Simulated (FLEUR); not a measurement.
**Energy of CoO along an even scaling of the cell**

System: CoO (2 atoms in the cell).
Method: Kohn-Sham DFT of a periodic cell, PBE, all-electron, spin-polarised (FLEUR MaX-R8.1 (patched build s14)).

The 7 runs differ only in the geometry, by an even scaling of the cell at fixed fractional positions. The structure derives from an entry of the Crystallography Open Database.

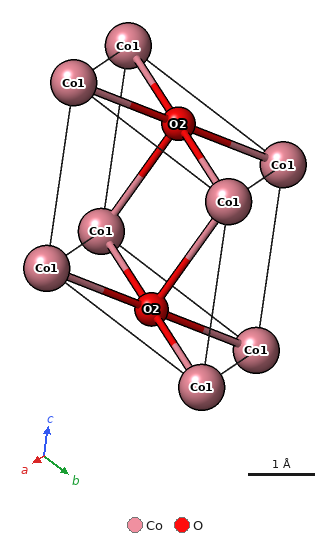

Figure 1. The structure of run 4 (ball-and-stick view of the cell of the calculation, seen slightly off an axis; atoms are numbered from 1 in the order of the input).

## Input of run 4
```
<?xml version="1.0" encoding="UTF-8" standalone="no"?>
<fleurInput fleurInputVersion="0.39">
   <comment>
      CoO                                                                                                 
   </comment>
   <calculationSetup>
      <cutoffs Kmax="4.39" Gmax="13.6" GmaxXC="13.6" numbands="0"/>
      <scfLoop itmax="60" minDistance="0.00001" maxIterBroyd="15" imix="Anderson" alpha="0.05" precondParam="0.0" spinf="2.0"/>
      <coreElectrons ctail="T" frcor="F" kcrel="0" coretail_lmax="0"/>
      <xcFunctional name="pbe" relativisticCorrections="F"/>
      <magnetism jspins="2"/>
      <soc l_soc="F" theta="0.0" phi="0.0" spav="F"/>
      <expertModes spex="0" secvar="F"/>
      <geometryOptimization l_f="T" forcealpha="1.0" forcemix="BFGS" epsdisp="0.0005" epsforce="0.0002"/>
      <ldaU l_linMix="F" mixParam="0.05" spinf="1.0"/>
   </calculationSetup>
   <cell>
      <bzIntegration valenceElectrons="23.0" mode="hist" fermiSmearingEnergy="0.00183747">
         <kPointListSelection listName="default-1"/>
         <!-- k-points included here -->
         <xi:include xmlns:xi="http://www.w3.org/2001/XInclude" href="kpts.xml"> </xi:include>
      </bzIntegration>
      <!-- symmetry operations included here -->
      <xi:include xmlns:xi="http://www.w3.org/2001/XInclude" href="sym.xml"> </xi:include>
      <bulkLattice scale="1.0">
         <bravaisMatrix>
            <row-1>   -2.8497069958968000     2.8497069958968000     3.9821207229907136</row-1>
            <row-2>    2.8497069958968000    -2.8497069958968000     3.9821207229907136</row-2>
            <row-3>    2.8497069958968000     2.8497069958968000    -3.9821207229907136</row-3>
         </bravaisMatrix>
      </bulkLattice>
   </cell>
   <atomSpecies>
      <species name="Cobalt (Co2.000" element="Co" atomicNumber="27">
         <mtSphere radius="2.03" gridPoints="691" logIncrement="0.018"/>
         <atomicCutoffs lmax="8" lnonsphr="6"/>
         <electronConfig flipSpins="F">
            <coreConfig>(1s1/2) (2s1/2) (2p1/2) (2p3/2)</coreConfig>
            <valenceConfig>(3s1/2) (3p1/2) (3p3/2) (4s1/2) (3d3/2) (3d5/2)</valenceConfig>
            <stateOccupation state="(3d3/2)" spinUp="1.5" spinDown="1.3"/>
            <stateOccupation state="(3d5/2)" spinUp="3.0" spinDown="1.2"/>
         </electronConfig>
         <energyParameters s="4" p="4" d="3" f="4"/>
         <lo type="SCLO" l="0" n="3" eDeriv="0"/>
         <lo type="SCLO" l="1" n="3" eDeriv="0"/>
         <lo type="SCLO" l="1" n="3" eDeriv="1"/>
         <lo type="SCLO" l="2" n="3" eDeriv="2"/>
         <lo type="SCLO" l="3" n="4" eDeriv="2"/>
      </species>
      <species name="Oxygen (O)" element="O" atomicNumber="8">
         <mtSphere radius="1.55" gridPoints="529" logIncrement="0.02"/>
         <atomicCutoffs lmax="6" lnonsphr="4"/>
         <electronConfig flipSpins="F">
            <coreConfig>(1s1/2)</coreConfig>
            <valenceConfig>(2s1/2) (2p1/2) (2p3/2)</valenceConfig>
            <stateOccupation state="(2p1/2)" spinUp="0.666667" spinDown="0.666667"/>
            <stateOccupation state="(2p3/2)" spinUp="1.333333" spinDown="1.333333"/>
         </electronConfig>
         <energyParameters s="2" p="2" d="3" f="4"/>
         <lo type="SCLO" l="0" n="2" eDeriv="2"/>
         <lo type="SCLO" l="1" n="2" eDeriv="2"/>
         <lo type="SCLO" l="2" n="3" eDeriv="2"/>
      </species>
   </atomSpecies>
   <atomGroups>
      <atomGroup species="Cobalt (Co2.000">
         <relPos label="                   1">.0000000000 .0000000000 .0000000000</relPos>
         <force calculate="T" relaxXYZ="TTT"/>
      </atomGroup>
      <atomGroup species="Oxygen (O)">
         <relPos label="                   2">1.000/2.000 1.000/2.000 .0000000000</relPos>
         <force calculate="T" relaxXYZ="TTT"/>
      </atomGroup>
   </atomGroups>
   <output dos="F" band="F" slice="F">
      <checks vchk="F" cdinf="F"/>
      <bandDOS minEnergy="-.5*Htr" maxEnergy="0.5*Htr" sigma="0.015" storeEVData="T"/>
      <vacuumDOS vacdos="F" integ="F" star="F" nstars="0" locx1="0.0" locy1="0.0" locx2="0.0" locy2="0.0" nstm="0" tworkf="0.0"/>
      <unfoldingBand unfoldBand="F" supercellX="1" supercellY="1" supercellZ="1"/>
      <plotting iplot="0" polar="F">
         <plot TwoD="T" vec1="  1.0  0.0  0.0" vec2="  0.0  1.0  0.0" vec3="  0.0  0.0  1.0" zero="  0.0  0.0  0.0" file="plot"/>
      </plotting>
      <chargeDensitySlicing numkpt="0" minEigenval="0.0" maxEigenval="0.0" nnne="0" pallst="F"/>
      <specialOutput eonly="F"/>
      <magneticCircularDichroism mcd="F" energyLo="-10.0" energyUp="0.0"/>
   </output>
  <!-- We include the file relax.xml here to enable relaxations (see documentation) -->
  <xi:include xmlns:xi="http://www.w3.org/2001/XInclude" href="relax.xml"> <xi:fallback/> </xi:include>
</fleurInput>
```

Command:
```bash
inpgen -f crystal.txt -profile fastHighL; fleur
```

Run 2 has the same physical settings and fractional positions; its lattice vectors (Å) are:
```
  -1.487619    1.487619    2.078768
   1.487619   -1.487619    2.078768
   1.487619    1.487619   -2.078768
```

## Results, with one run withheld

| run | volume per atom (Å³) | free energy per atom, from the lowest run given (meV) |
| --- | --- | --- |
| 1 | 9.009 | 17.94 |
| 2 | 9.201 | ? |
| 3 | 9.392 | 1.82 |
| 4 | 9.584 | 0.00 |
| 5 | 9.776 | 2.37 |
| 6 | 9.967 | 8.47 |
| 7 | 10.159 | 18.05 |

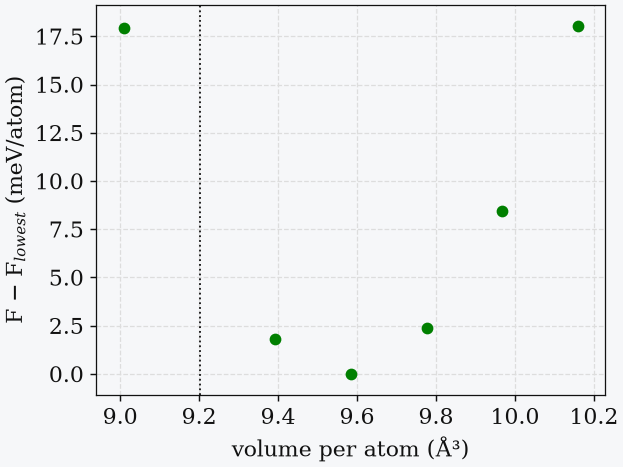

Figure 2. Free energy per atom of the runs given; the dotted line marks run 2.

Fit the runs given and predict run 2.

A cubic polynomial in V^(−2/3) (the Birch–Murnaghan form), fitted to the 6 runs given, misses them by at most 0.07 meV per atom. With x = V^(−2/3) − 0.22085 Å⁻², it reads F = 0.30216 − 474.75 x + 2.3157e+05 x² − 1.2098e+06 x³ (meV per atom). At run 2 it gives 7.63 meV per atom, and the run itself gives 7.86. The fit has its minimum at 9.568 Å³ per atom, where V d²F/dV² gives 167 GPa. Cell shape and fractional positions are held, so this is the stiffness under even scaling; the relaxed bulk modulus wasn't computed.

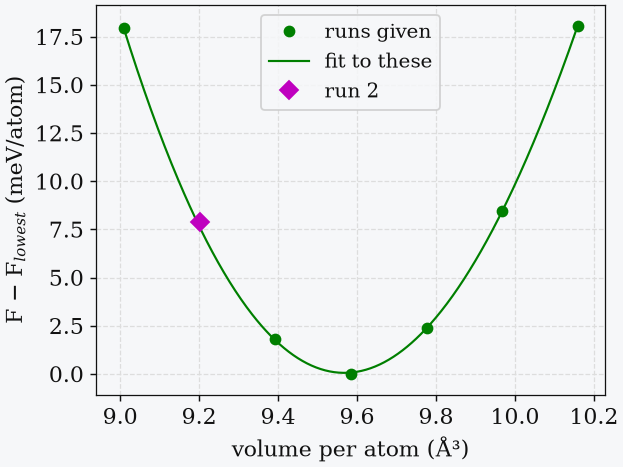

Figure 3. The fit and the withheld run.

## Output (run 2)
```
Welcome to FLEUR        (www.flapw.de)
      MaX-Release 8.1          (www.max-centre.eu)

 ========== k-point set info ==========
 Selected k-point list: default-1
 k-point list type: mesh
 12 x 12 x 12
 Number of k points: 163

 ------------Calculation Setup---------------------------
 Number of OMP-threads    :            1
 Number of basis functions:          260
 Approximate size of matrices (H+S) per k-point:         0.001 GB
 --------------------------------------------------------

 Iteration:     1   Distance:      25.73875609 me/bohr^3

 Iteration:     2   Distance:      22.28795534 me/bohr^3

 Iteration:     3   Distance:      17.27711637 me/bohr^3

 Iteration:     4   Distance:      10.86945663 me/bohr^3

 Iteration:     5   Distance:       9.67286209 me/bohr^3

 Iteration:     6   Distance:       4.26733659 me/bohr^3

 Iteration:     7   Distance:       4.99730457 me/bohr^3

 Iteration:     8   Distance:       2.65109116 me/bohr^3

 Iteration:     9   Distance:       2.12931906 me/bohr^3

 Iteration:    10   Distance:       2.00102045 me/bohr^3

 Iteration:    11   Distance:       1.30382304 me/bohr^3

 Iteration:    12   Distance:       1.18280196 me/bohr^3

 Iteration:    13   Distance:       0.81952728 me/bohr^3

 Iteration:    14   Distance:       0.74368749 me/bohr^3

 Iteration:    15   Distance:       0.19822917 me/bohr^3

 Iteration:    16   Distance:       0.18831509 me/bohr^3

 Iteration:    17   Distance:       0.09568061 me/bohr^3

 Iteration:    18   Distance:       0.05028171 me/bohr^3

 Iteration:    19   Distance:       0.03070772 me/bohr^3

 Iteration:    20   Distance:       0.07816361 me/bohr^3

 Iteration:    21   Distance:       0.01047560 me/bohr^3

 Iteration:    22   Distance:       0.01611791 me/bohr^3

 Iteration:    23   Distance:       0.00633445 me/bohr^3

 Iteration:    24   Distance:       0.00179580 me/bohr^3

 Iteration:    25   Distance:       0.00181100 me/bohr^3

 Iteration:    26   Distance:       0.00154048 me/bohr^3

 Iteration:    27   Distance:       0.00071616 me/bohr^3

 Iteration:    28   Distance:       0.00073723 me/bohr^3

 Iteration:    29   Distance:       0.00005144 me/bohr^3

 Iteration:    30   Distance:       0.00004338 me/bohr^3

 Iteration:    31   Distance:       0.00001926 me/bohr^3

 Iteration:    32   Distance:       0.00001585 me/bohr^3

 Iteration:    33   Distance:       0.00000493 me/bohr^3

 ********************************************************************
 Run finished successfully
 Stop message:
   all done
 ********************************************************************
```

Wall-clock times with 2 atoms in the input: PBE equation of state (6 runs), 2.1 to 3.5 min each; PBE single point, 13 min. They ran on one thread of Intel Xeon Platinum 8488C (Sapphire Rapids). Each time covers all that its run computed. The hosts were shared with other jobs, which can slow a run.
